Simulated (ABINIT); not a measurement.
## Au: positron calculation (part 2 of 2)

Au (Fm-3m, 1 atom in the cell); Kohn-Sham DFT of a periodic cell, PBE, JTH PAW PBE v2.0, no spin polarisation (ABINIT 10.8.3); cutoff 544.23 eV, 8×8×8 k-mesh, fermi-dirac of 0.136 eV. The structure derives from an entry of the Crystallography Open Database.

Geometry of the input (Å; fractional positions):
```
0.0000  2.0350  2.0350
2.0350  0.0000  2.0350
2.0350  2.0350  0.0000
Au 0.0000  0.0000  0.0000
```

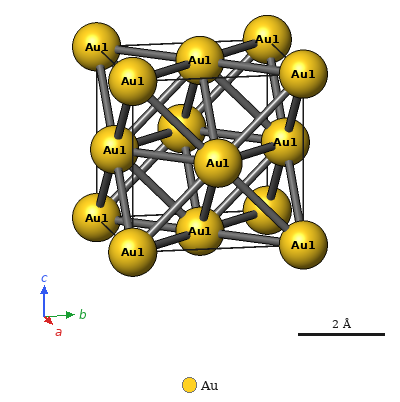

**Figure 1.** The structure as given in the input (ball-and-stick view of the cell 4 times as large as that of the calculation, set on its symmetry axes, seen slightly off an axis; atoms are numbered from 1 in the order of the input).

### The program's output, continued
```
 cartesian forces (eV/Angstrom) at end:
    1     -0.00000000000000    -0.00000000000000    -0.00000000000000
 frms,max,avg= 0.0000000E+00 0.0000000E+00   0.000E+00  0.000E+00  0.000E+00 e/A
 length scales=  1.889726125908  1.889726125908  1.889726125908 bohr
              =  1.000000000000  1.000000000000  1.000000000000 angstroms
 Fermi (or HOMO) energy (hartree) =   0.29138   Average Vxc (hartree)=  -0.43567
 Eigenvalues (hartree) for nkpt=  29  k points:
 kpt#   1, nband= 10, wtk=  0.00195, kpt=  0.0000  0.0000  0.0000 (reduced coord)
  -0.07561    0.11650    0.11650    0.11650    0.17340    0.17340    0.84917    0.99475
   0.99475    0.99475
      occupation numbers for kpt#   1
   2.00000    2.00000    2.00000    2.00000    2.00000    2.00000    0.00000    0.00000
   0.00000    0.00000
 prteigrs : prtvol=0 or 1, do not print more k-points.

--- !EnergyTerms
iteration_state     : {dtset: 1, }
comment             : Components of total free energy in Hartree
kinetic             :  9.31277242508095E+00
hartree             :  3.59381819909795E+00
xc                  : -3.01543935129254E+00
Ewald energy        : -3.60652023705321E+01
psp_core            :  3.40431397951926E+00
local_psp           : -1.36668594797713E+01
PAW spherical_terms :  2.28394612039335E+00
internal            : -3.41526504775044E+01
'-kT*entropy'       : -1.14832100499101E-03
total_energy        : -3.41537987985094E+01
total_energy_eV     : -9.29372210873761E+02
...

--- !EnergyTermsDC
iteration_state     : {dtset: 1, }
comment             : '"Double-counting" decomposition of free energy'
band_energy         :  1.46849708041372E+00
Ewald energy        : -3.60652023705321E+01
psp_core            :  3.40431397951926E+00
xc_dc               : -3.02542311904331E+00
PAW spherical_terms :  6.51712877951405E-02
internal            : -3.41526431418473E+01
'-kT*entropy'       : -1.14832100499101E-03
total_energy_dc     : -3.41537914628523E+01
total_energy_dc_eV  : -9.29372011260362E+02
...

--- !EnergyTermsWithPAWCore
iteration_state     : {dtset: 1, }
comment             : 'Components of total free energy, including PAW core contributions'
Total energy        : -1.90119870052250E+04
Total energy DC     : -1.90119869978894E+04
Total energy (eV)   : -5.17342521702749E+05
Total energy DC (eV): -5.17342521503136E+05
...

 Cartesian components of stress tensor (hartree/bohr^3)
  sigma(1 1)= -4.01895982E-04  sigma(3 2)=  0.00000000E+00
  sigma(2 2)= -4.01895982E-04  sigma(3 1)=  0.00000000E+00
  sigma(3 3)= -4.01895982E-04  sigma(2 1)=  0.00000000E+00

-Cartesian components of stress tensor (GPa)         [Pressure=  1.1824E+01 GPa]
- sigma(1 1)= -1.18241880E+01  sigma(3 2)=  0.00000000E+00
- sigma(2 2)= -1.18241880E+01  sigma(3 1)=  0.00000000E+00
- sigma(3 3)= -1.18241880E+01  sigma(2 1)=  0.00000000E+00

================================================================================
== DATASET  2 ==================================================================

--- !DatasetInfo
iteration_state: {dtset: 2, }
dimensions: {natom: 1, nkpt: 1, mband: 1, nsppol: 1, nspinor: 1, nspden: 1, mpw: 266, }
cutoff_energies: {ecut:  20.0, pawecutdg:  40.0, }
electrons: {nelect:   1.00000000E+00, charge:   0.00000000E+00, occopt:   2.00000000E+00, tsmear:   1.00000000E-02, }
meta: {optdriver: 0, ionmov: 0, optcell: 0, iscf: 17, paral_kgb: 0, }
...

 mkfilename : getden/=0, take file _DEN from output of DATASET   1.

 Exchange-correlation functional for the present dataset will be:
  GGA: Perdew-Burke-Ernzerhof functional - ixc=11
  J.P.Perdew, K.Burke, M.Ernzerhof, PRL 77, 3865 (1996)

 Real(R)+Recip(G) space primitive vectors, cartesian coordinates (Bohr,Bohr^-1):
 R(1)=  0.0000000  3.8455927  3.8455927  G(1)= -0.1300190  0.1300190  0.1300190
 R(2)=  3.8455927  0.0000000  3.8455927  G(2)=  0.1300190 -0.1300190  0.1300190
 R(3)=  3.8455927  3.8455927  0.0000000  G(3)=  0.1300190  0.1300190 -0.1300190
 Unit cell volume ucvol=  1.1374173E+02 bohr^3
 Angles (23,13,12)=  6.00000000E+01  6.00000000E+01  6.00000000E+01 degrees

 Coarse grid specifications (used for wave-functions):

 getcut: wavevector=  0.0000  0.0000  0.0000  ngfft=  24  24  24
         ecut(hartree)=     20.000   => boxcut(ratio)=   2.19206

 Fine grid specifications (used for densities):

 getcut: wavevector=  0.0000  0.0000  0.0000  ngfft=  32  32  32
         ecut(hartree)=     40.000   => boxcut(ratio)=   2.06670

--- Pseudopotential description ------------------------------------------------
- pspini: atom type   1  psp file is ./Au.GGA_PBE-JTH.xml
 Pseudopotential format is: paw10
 basis_size (lnmax)=  6 (lmn_size= 18), orbitals=   0   0   1   1   2   2
 Spheres core radius: rc_sph= 2.50869560
 Shapefunction is SIN type: shapef(r)=[sin(pi*r/rshp)/(pi*r/rshp)]**2
 Radius for shape functions =  2.26305713
 Compensation charge density is not taken into account in XC energy/potential

--------------------------------------------------------------------------------

================================================================================

--- !BeginCycle
iteration_state: {dtset: 2, }
solver: {iscf: 17, nstep: 80, nline: 4, wfoptalg: 10, }
tolerances: {toldfe: 1.00E-09, }
...

     iter   Etot(hartree)      deltaE(h)  residm     nres2
 ETOT  1  -33.519532158133    -3.352E+01 6.599E-01 1.791E+00
 ETOT  2  -34.212583601058    -6.931E-01 1.194E+00 5.034E-01
 ETOT  3  -34.398965797731    -1.864E-01 8.170E-02 2.351E-01
 ETOT  4  -34.415391807650    -1.643E-02 2.316E-02 7.476E-03
 ETOT  5  -34.419520186202    -4.128E-03 1.073E-02 2.489E-03
 ETOT  6  -34.421856504847    -2.336E-03 7.777E-03 4.655E-03
 ETOT  7  -34.423307574708    -1.451E-03 3.727E-03 8.408E-03
 ETOT  8  -34.424251874011    -9.443E-04 3.266E-03 5.747E-04
 ETOT  9  -34.424871945952    -6.201E-04 1.640E-03 6.490E-04
 ETOT 10  -34.425288138440    -4.162E-04 1.433E-03 7.506E-04
 ETOT 11  -34.425568279273    -2.801E-04 7.521E-04 8.594E-04
 ETOT 12  -34.425759224187    -1.909E-04 6.464E-04 4.667E-04
 ETOT 13  -34.425889474924    -1.303E-04 3.525E-04 6.579E-04
 ETOT 14  -34.425979559514    -9.008E-05 3.000E-04 7.319E-03
 ETOT 15  -34.426040869903    -6.131E-05 1.670E-04 7.269E-03
 ETOT 16  -34.426083099463    -4.223E-05 1.429E-04 8.778E-03
 ETOT 17  -34.426121399641    -3.830E-05 7.887E-05 1.434E-04
 ETOT 18  -34.426131750824    -1.035E-05 6.943E-05 7.266E-06
 ETOT 19  -34.426145650668    -1.390E-05 3.799E-05 2.803E-07
 ETOT 20  -34.426155273231    -9.623E-06 3.318E-05 6.792E-08
 ETOT 21  -34.426161935186    -6.662E-06 1.820E-05 3.353E-08
 ETOT 22  -34.426166548282    -4.613E-06 1.587E-05 9.626E-09
 ETOT 23  -34.426169742761    -3.194E-06 8.726E-06 2.665E-09
 ETOT 24  -34.426171955009    -2.212E-06 7.598E-06 6.391E-09
 ETOT 25  -34.426173487087    -1.532E-06 4.184E-06 5.443E-09
 ETOT 26  -34.426174548128    -1.061E-06 3.638E-06 5.487E-09
 ETOT 27  -34.426175282974    -7.348E-07 2.007E-06 6.921E-10
 ETOT 28  -34.426175791904    -5.089E-07 1.742E-06 2.803E-09
 ETOT 29  -34.426176144381    -3.525E-07 9.624E-07 7.623E-10
 ETOT 30  -34.426176388499    -2.441E-07 8.346E-07 3.580E-09
 ETOT 31  -34.426176557574    -1.691E-07 4.616E-07 1.965E-10
 ETOT 32  -34.426176674674    -1.171E-07 3.998E-07 2.019E-09
 ETOT 33  -34.426176755779    -8.110E-08 2.214E-07 1.854E-10
 ETOT 34  -34.426176811953    -5.617E-08 1.915E-07 1.603E-09
 ETOT 35  -34.426176850860    -3.891E-08 1.062E-07 2.904E-10
 ETOT 36  -34.426176877808    -2.695E-08 9.174E-08 1.367E-09
 ETOT 37  -34.426176896473    -1.867E-08 5.094E-08 3.890E-10
 ETOT 38  -34.426176909401    -1.293E-08 4.395E-08 1.202E-09
 ETOT 39  -34.426176918356    -8.955E-09 2.444E-08 4.680E-10
 ETOT 40  -34.426176924559    -6.203E-09 2.105E-08 1.054E-09
 ETOT 41  -34.426176928855    -4.296E-09 1.172E-08 5.196E-10
 ETOT 42  -34.426176931831    -2.976E-09 1.008E-08 9.611E-10
 ETOT 43  -34.426176933892    -2.061E-09 5.624E-09 5.689E-10
 ETOT 44  -34.426176935320    -1.428E-09 4.830E-09 8.963E-10
 ETOT 45  -34.426176936310    -9.891E-10 2.698E-09 6.099E-10
 ETOT 46  -34.426176936995    -6.852E-10 2.313E-09 8.124E-10

 At SCF step   46, etot is converged :
  for the second time, diff in etot=  6.852E-10 < toldfe=  1.000E-09

--- !ResultsGS
iteration_state: {dtset: 2, }
comment   : Summary of ground state results
lattice_vectors:
- [  0.0000000,   3.8455927,   3.8455927, ]
- [  3.8455927,   0.0000000,   3.8455927, ]
- [  3.8455927,   3.8455927,   0.0000000, ]
lattice_lengths: [   5.43849,    5.43849,    5.43849, ]
lattice_angles: [ 60.000,  60.000,  60.000, ] # degrees, (23, 13, 12)
lattice_volume:   1.1374173E+02
convergence: {deltae: -6.852E-10, res2:  8.124E-10, residm:  2.313E-09, diffor:  0.000E+00, }
etotal    :  -3.44261769E+01
entropy   :   0.00000000E+00
fermie    :  -2.72385474E-01
cartesian_stress_tensor: null
pressure_GPa: null
xred      :
- [  0.0000E+00,   0.0000E+00,   0.0000E+00, Au]
cartesian_forces: null
force_length_stats: {min: null, max: null, mean: null, }
...

 Integrated electronic density in atomic spheres:
 ------------------------------------------------
 Atom  Sphere_radius  Integrated_density
    1        2.50870          0.28802198

--------------------------------------------------------------------------------
 Results for electron-positron annihilation:

 # Zero-positron density limit of Arponen and Pajanne fitted by Sterne & Kaiser
   Ref.: P.A. Sterne and J.H. Kaiser, Phys. Rev. B 43, 13892 (1991)
 # Enhancement factor of Sterne & Kaiser
   Ref.: P.A. Sterne and J.H. Kaiser, Phys. Rev. B 43, 13892 (1991)

 Positron lifetime                         (ps)   =  1.12868805E+02
 Positron lifetime with IPM for core elec. (ps)   =  1.15647593E+02
 Annihilation rate                         (ns-1) =  8.85984399E+00
 Annihilation rate with IPM for core elec. (ns-1) =  8.64695904E+00

 Annihilation rate core/valence decomposition:
   Core    contribution to ann.rate          (ns-1) =  1.92342372E+00
   Valence contribution to ann.rate          (ns-1) =  6.93642028E+00
   Core    contribution to ann.rate with IPM (ns-1) =  1.60781626E+00
   Valence contribution to ann.rate with IPM (ns-1) =  7.03914278E+00

 Annihilation rate PAW decomposition:
   Plane-wave contribution to ann.rate          (ns-1) =  7.18912264E+00
   Plane-wave valence contribution to ann.rate  (ns-1) =  6.98201398E+00
   On-site core contribution to ann.rate        (ns-1) =  1.71631506E+00
   On-site valence contribution to ann.rate     (ns-1) = -4.55937086E-02
   Plane-wave contribution to ann.rate with IPM (ns-1) =  7.11456100E+00
   Plane-wave core contrb. to ann.rate with IPM (ns-1) =  6.97510096E-02

      (*) IPM=Independent particle Model

================================================================================

 ----iterations are completed or convergence reached----

 Mean square residual over all n,k,spin=   23.132E-10; max=  23.132E-10
 reduced coordinates (array xred) for    1 atoms
       0.000000000000      0.000000000000      0.000000000000
 rms dE/dt=  0.0000E+00; max dE/dt=  0.0000E+00; dE/dt below (all hartree)
    1       0.000000000000      0.000000000000      0.000000000000

 cartesian coordinates (angstrom) at end:
    1      0.00000000000000     0.00000000000000     0.00000000000000
 length scales=  1.889726125908  1.889726125908  1.889726125908 bohr
              =  1.000000000000  1.000000000000  1.000000000000 angstroms
 Fermi (or HOMO) energy (hartree) =  -0.27239   Average Vxc (hartree)=  -0.35785
 Eigenvalues (hartree) for nkpt=   1  k points:
 kpt#   1, nband=  1, wtk=  1.00000, kpt=  0.0000  0.0000  0.0000 (reduced coord)
  -0.27239

--- !EnergyTerms
iteration_state     : {dtset: 2, }
comment             : Components of total free energy in Hartree
kinetic             :  1.95178628409531E-01
local_psp           : -6.97068052189961E-01
PAW spherical_terms :  1.86753242675521E-01
positronic          : -3.15136181104913E-01
electronic          : -3.41537914628523E+01
electron_positron_interaction:  4.27603364975244E-02
total_energy        : -3.44261673074597E+01
total_energy_eV     : -9.36783735572049E+02
...

--- !EnergyTermsDC
iteration_state     : {dtset: 2, }
comment             : '"Double-counting" decomposition of free energy'
band_energy         : -2.72385474142466E-01
PAW spherical_terms :  0.00000000000000E+00
electron_positron_dc: -4.27603364975294E-02
positronic          : -3.15145810639999E-01
electronic          : -3.41537914628523E+01
electron_positron_interaction:  4.27603364975244E-02
total_energy_dc     : -3.44261769369948E+01
total_energy_dc_eV  : -9.36783997605047E+02
...

== END DATASET(S) ==============================================================
================================================================================

 -outvars: echo values of variables after computation  --------
            acell      1.8897261259E+00  1.8897261259E+00  1.8897261259E+00 Bohr
           etotal1    -3.4153791463E+01
           etotal2    -3.4426176937E+01
            fcart1    -0.0000000000E+00 -0.0000000000E+00 -0.0000000000E+00
            fcart2     9.9999999999E+99  9.9999999999E+99  9.9999999999E+99
            rprim      0.0000000000E+00  2.0350000000E+00  2.0350000000E+00
                       2.0350000000E+00  0.0000000000E+00  2.0350000000E+00
                       2.0350000000E+00  2.0350000000E+00  0.0000000000E+00
           strten1    -4.0189598166E-04 -4.0189598166E-04 -4.0189598166E-04
                       0.0000000000E+00  0.0000000000E+00  0.0000000000E+00
           strten2     9.9999999999E+99  9.9999999999E+99  9.9999999999E+99
                       9.9999999999E+99  9.9999999999E+99  9.9999999999E+99
 Calculation completed.
```

### Summary

```json
{"quantity": "outcome", "value": "converged"}
{"quantity": "space group (tolerance 0.01 Å)", "value": "Fm-3m (225)"}
{"quantity": "electrons treated", "value": "11"}
{"quantity": "free energy", "value": "−929.3720 eV"}
{"quantity": "positron lifetime (one of the program's estimates)", "value": "112.9 ps"}
{"quantity": "Fermi energy", "value": "7.929 eV"}
{"quantity": "gap on the k-point mesh", "value": "none (metallic)"}
{"quantity": "pressure", "value": "11.82 GPa"}
{"quantity": "largest force (length of the vector)", "value": "under 0.001 eV/Å"}
```

Points of doubt noted for this run: PAW basis incomplete for positron. Spin–orbit coupling is left out, which matters for Au. The cell is under a pressure of 11.8 GPa at this level, so it is not at its volume of zero pressure.

Hardware used: one thread of Arm Neoverse N1. The host was shared with other jobs.
